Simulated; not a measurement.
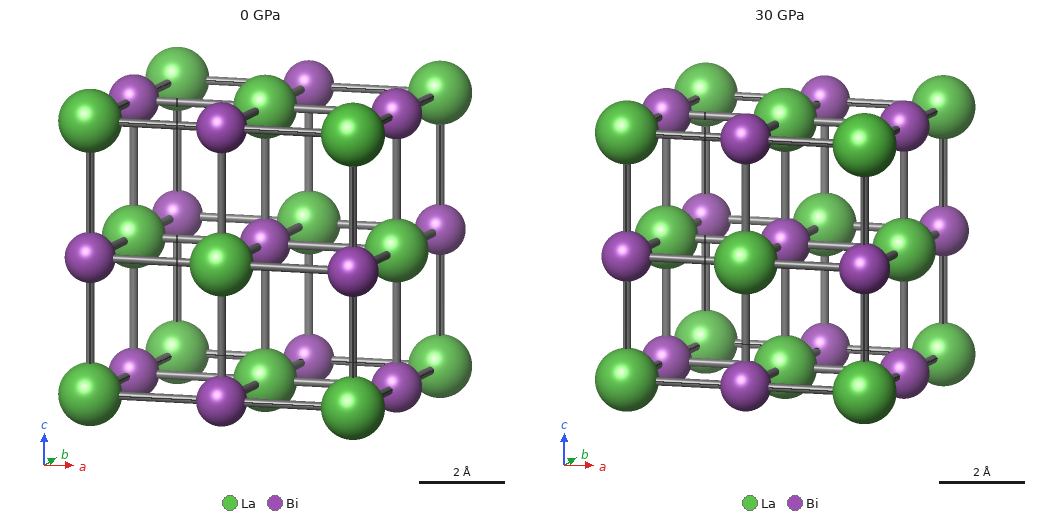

LaBi, rock salt (NaCl type), space group Fm-3m (No. 225), relaxed (cell and atoms) under a series of hydrostatic pressures; the conventional cell is drawn at the lowest and the highest, to one scale (sticks follow a distance rule). The start was a structure as deposited in the Crystallography Open Database.

Alike in all runs: unnamed code; functional PBEsol; potentials built-in PAW; cutoff 420 eV; k mesh 7 × 7 × 7 on the run's cell of 2 atoms; occupations fermi-dirac, width 0.05 eV; no spin polarisation; no spin-orbit coupling.

| pressure (GPa) | volume (Å³/atom) | a (Å) |
| --- | --- | --- |
| 0.0 | 35.255 | 6.558 |
| 2.0 | 34.042 | 6.482 |
| 5.0 | ? | ? |
| 10.0 | 30.619 | 6.257 |
| 20.0 | 27.930 | 6.068 |
| 30.0 | 26.064 | 5.930 |

> Fit a third-order Birch-Murnaghan equation to the rows given and use it to fill in the volume that is left out.

The fit gives V0 = 35.26 Å³/atom, B0 = 53 GPa and B0′ = 4.2, which puts the volume at 5.0 GPa at 32.56 Å³/atom. The run gave volume 32.572 Å³/atom; a 6.387 Å.

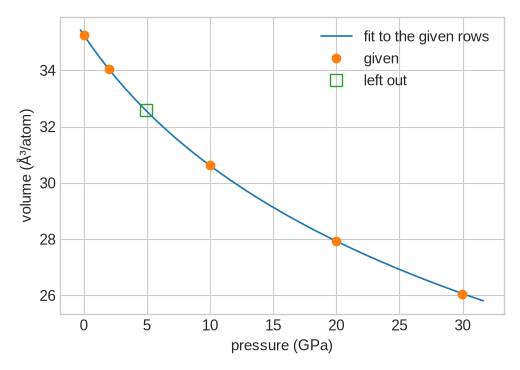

Volume against pressure, with the fit. The structure was kept in its own symmetry, so a change to another phase within this range wouldn't be seen.

Caveat: the plane-wave basis is chosen anew once the cell has moved, so the energies of steps on either side of that aren't comparable; spin-orbit coupling is left out, which matters for Bi, in volumes and forces too.

Time and hardware: 6 timed runs behind this (PBEsol cell relaxation; inputs of 2 atoms) needed 4.3 to 6 s of wall time each (median 5.4 s), on 2 threads of Arm Neoverse V2. Launch command: `dft run input.yaml --threads 2 --pin off --max-ram 5632MiB --backend cpu --events-out ev --progress --plain --runs-dir out`. The hosts were shared with other jobs. The program was a development build.
